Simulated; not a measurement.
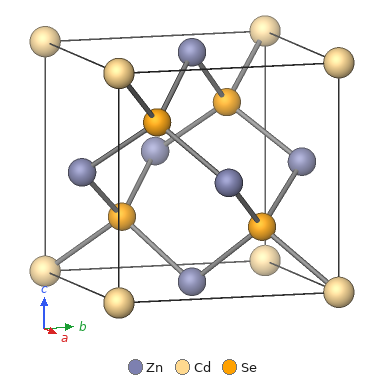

System: Zn₃CdSe₄, space group P-43m (No. 215). The picture shows the cell.

Structure:
```yaml
crystal:
  lattice:
    - [5.78266, 0.00000, 0.00000]
    - [0.00000, 5.78266, 0.00000]
    - [0.00000, 0.00000, 5.78266]
  atoms:
    - { symbol: Zn, position: [0.00000, 0.50000, 0.50000] }
    - { symbol: Zn, position: [0.50000, 0.50000, 0.00000] }
    - { symbol: Zn, position: [0.50000, 0.00000, 0.50000] }
    - { symbol: Cd, position: [0.00000, 0.00000, 0.00000] }
    - { symbol: Se, position: [0.73853, 0.73853, 0.26147] }
    - { symbol: Se, position: [0.73853, 0.26147, 0.73853] }
    - { symbol: Se, position: [0.26147, 0.73853, 0.73853] }
    - { symbol: Se, position: [0.26147, 0.26147, 0.26147] }
```

Calculation: Born effective charges by linear response at the zone centre, in units of the proton charge, Cartesian axes of the given cell; DFT, r2SCAN, plane waves, PAW. Level: r2SCAN, no spin polarisation.

| setting | value |
| --- | --- |
| periodic directions | 3 |
| potentials | PAW |
| wave cutoff | 500 eV |
| k mesh | 4×4×4 |

What does the calculation give for the mean Born effective charge of each atom? The cases: Zn 1; Zn 2; Zn 3; Cd; Se 1; Se 2; Se 3; Se 4.

The largest in size is that of Cd, 2.18 e, and the charges add up to 0.00 e. Zn 1, Zn 2 and Zn 3 are equally anisotropic; for Zn 1: its diagonal components run from 1.99 to 2.29 e. The Born charge xx, in e, is 2.295 for Zn 1, 1.993 for Zn 2, 1.993 for Zn 3, 2.182 for Cd, −2.116 for Se 1, −2.116 for Se 2, −2.116 for Se 3 and −2.116 for Se 4. The Born charge zz, in e, is 1.993 for Zn 1, 2.295 for Zn 2, 1.993 for Zn 3, 2.182 for Cd, −2.116 for Se 1, −2.116 for Se 2, −2.116 for Se 3 and −2.116 for Se 4.

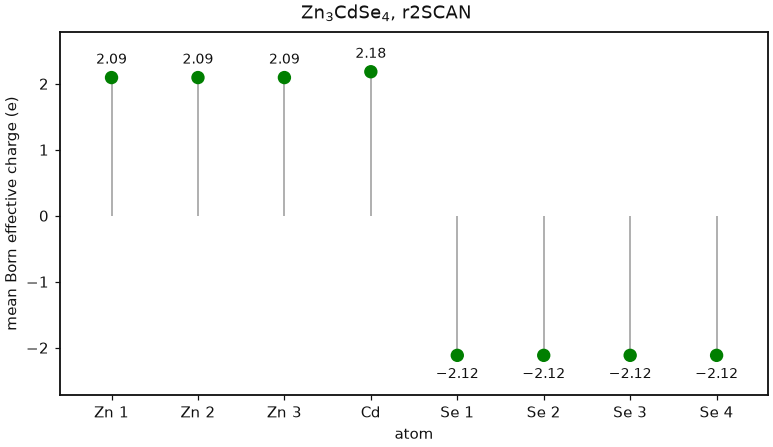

Run time: the run behind this (8 atoms in its input) took 3.1 min on 4 threads of Arm Neoverse V2, with a peak memory of 2.7 GiB. Command: `dft run input.yaml --threads 4 --pin off --max-ram 5529MiB --backend cpu --events-out ev --progress --plain --runs-dir out`. The host was shared, and the program was a development build.
